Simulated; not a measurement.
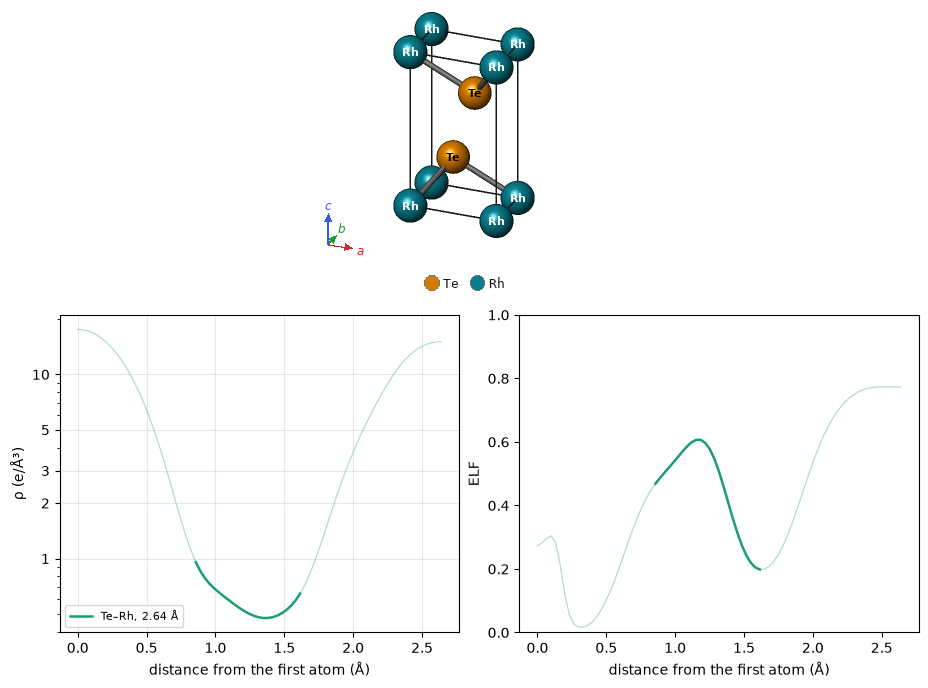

Te2Rh. Valence charge density (pseudo) and electron localisation function along straight lines between neighbouring atoms. Thin, pale parts lie inside the atomic spheres. The structure is drawn too.

Space group P-3m1.

These are results of Kohn-Sham DFT of a periodic cell, HSE06 form with a typed share of exact exchange, built-in PAW, not measurements.

Core electrons are frozen (PAW), and the valence fields are smoothed inside the atomic spheres.

Question: What can be read from the curves?

Answer: Te–Rh (2.64 Å): ρ is about 0.48 e/Å³ halfway; the ELF is about 0.50 at the midpoint.

Cost: a run of the calculation behind this took 18 s (wall time) on 2 threads of Intel Xeon 6975P-C (Granite Rapids). Shared host; development build.
